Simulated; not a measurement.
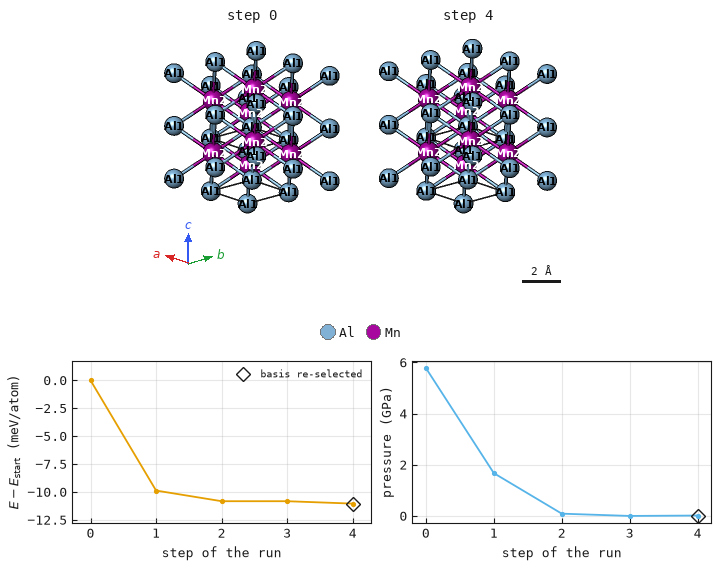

First and last geometry of a relaxation of a crystal of MnAl (a generated structure, set up in P4/mmm), with the history of the run. Style: ball-and-stick. Shown: the cell of the calculation, repeated 2 × 2 × 2 with one cell outlined, from a free direction.

Case: Ni → Mn on all its sites, cell and atoms relaxed.

Method: DFT r2SCAN, scalar-relativistic, plane waves, PAW. Set-up: plane-wave cutoff 500 eV; k-point mesh 14 × 14 × 14; occupations gaussian; smearing width 0.1 eV; collinear spin; cell and atoms relaxed; force threshold 0.01 eV/Å; at most 60 steps.

Question: Read the history and describe the run.

Answer: It converged. No atom moves by more than 0.005 Å relative to the cell. Cell: a = b 2.976 → 3.025 Å (+1.7 %), c 2.986 → 3.027 Å (+1.4 %). Volume +4.8 %. Near-neighbour distances that change, for instance: Al1–Mn2 2.580 → 2.620 Å. Within 0.06 Å the space group is Pm-3m at the start and Pm-3m at the end; at a tighter tolerance small leftover displacements or strains of the cell lower it. After 3 accepted moves (4 points after the start) the energy has fallen by 11.0 meV per atom. All forces vanish by symmetry, so only the cell relaxes. The pressure goes from 5.78 to 0.02 GPa. At 1 point the geometry stayed and the basis and grid were re-selected for the new cell (energy shift of 0.2 meV per atom at most each time). The run took 2.7 min on 1 thread of Intel(R) Xeon(R) 6975P-C (Granite Rapids), on a shared host, peak memory 0.78 GiB.

| step | E − E(0), meV/atom | pressure, GPa | volume, Å³/atom | note |
| --- | --- | --- | --- | --- |
| 0 | 0.00 | 5.78 | 13.221 |  |
| 1 | -9.87 | 1.67 | 13.654 |  |
| 2 | -10.82 | 0.09 | 13.839 |  |
| 3 | -10.82 | 0.00 | 13.850 |  |
| 4 | -11.04 | 0.02 | 13.850 | same geometry, new basis |
